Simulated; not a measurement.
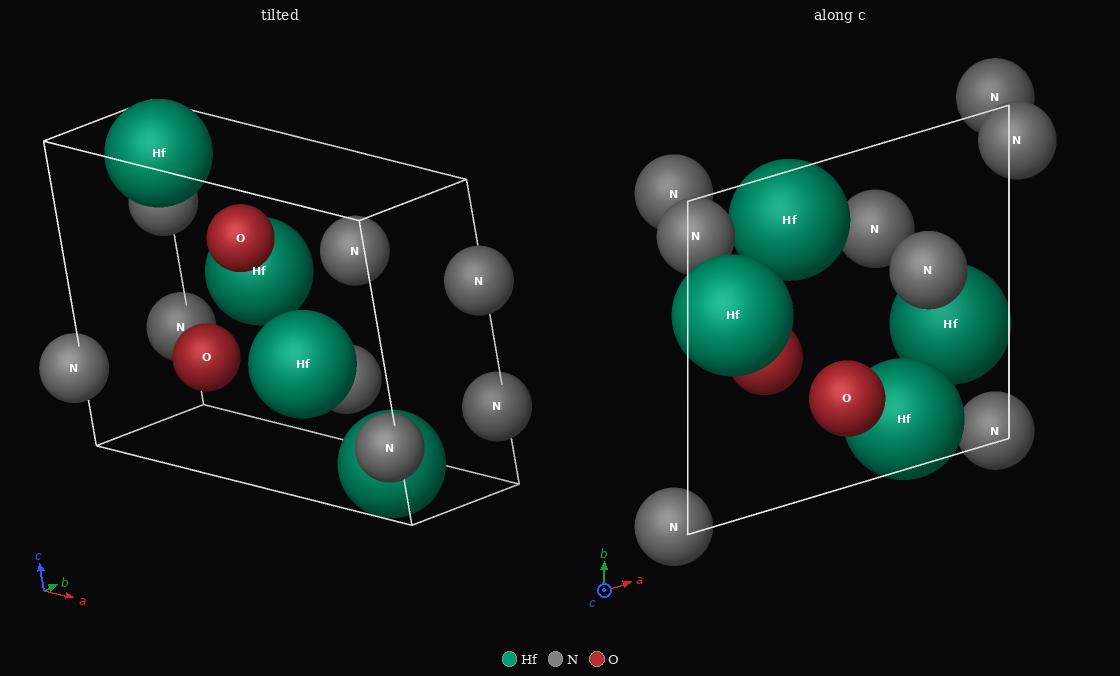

We look at a spheres-only model of the crystal slightly off an axis and along the c axis. Atoms at the boundary of the simulation cell (the box) are drawn once for each face, edge or corner they touch.

Input for the calculation:
```yaml
crystal:
  lattice:
    - [4.4710309727, -2.8469989975, 0.0641855813]
    - [4.4932845523, 2.8846408429, -0.0143050326]
    - [-3.0527977771, -0.0824261627, 5.0441316155]
  atoms:
    - { symbol: Hf, position: [0.6719869539, 0.1527780359, 0.4226219539] }
    - { symbol: Hf, position: [0.817890026, 0.3974307329, 0.1002767841] }
    - { symbol: Hf, position: [0.1402043844, 0.6173570061, 0.9135411367] }
    - { symbol: Hf, position: [0.316542854, 0.8534243863, 0.5409253649] }
    - { symbol: "N", position: [0.0259427342, 0.8873493554, 0.6900140456] }
    - { symbol: "N", position: [0.9574017112, 0.0359041771, 0.2388070532] }
    - { symbol: "N", position: [0.5838467382, 0.7493637316, 0.2703154571] }
    - { symbol: "N", position: [0.7495285108, 0.5775650059, 0.7582590614] }
    - { symbol: O, position: [0.2400283548, 0.463642112, 0.2900046736] }
    - { symbol: O, position: [0.4966257325, 0.2651834569, 0.7752324696] }
basis:
  ecutwfc: 500
kpoints:
  mp_grid: { grid: [6, 6, 6] }
hamiltonian:
  xc: r2scan
scf:
  occupations: { method: gaussian, width: 0.05 }
output:
  forces: true
  stress: true
  eigenvalues: true
  write_density: true
  write_potential: true
  elf: true
  volumetric_format: npy
```
Run as:
```sh
dft run input.yaml --threads 2 --pin off --max-ram 5120MiB --backend cpu --events-out ev --progress --plain --runs-dir out
```

The numbers come from DFT r2SCAN, scalar-relativistic, plane waves, PAW, using a basis cut at 500 eV, Brillouin-zone sampling on a 6×6×6 mesh, Gaussian smearing of 0.05 eV, no spin polarisation.

Question: What does the calculation say: metal or gapped?

Answer: A semiconductor at this level, with a gap of 2.02 eV on the k-mesh (the true edges may lie between mesh points, so the gap can be somewhat smaller).

Question: What is the computed pressure?

Answer: The computed pressure is 0.8 GPa (compressed: it would expand). The stress isn't hydrostatic: its largest component is 10.6 GPa in size.

The structure was taken from a structure listed in the Materials Project. The cell was then strained or its atoms displaced on purpose. It was the input of a calculation with the program.

At this level of theory the run's own cell isn't at rest (forces up to 4.1 eV/Å), so its distances can differ from those at equilibrium, the more so the softer the solid.

The r2SCAN single point behind this (10 atoms in its input) needed 2.7 min on 2 threads of Intel Xeon at 2.7 GHz, with a peak memory of 1.4 GiB. The host was shared with other jobs. The program was a development build.
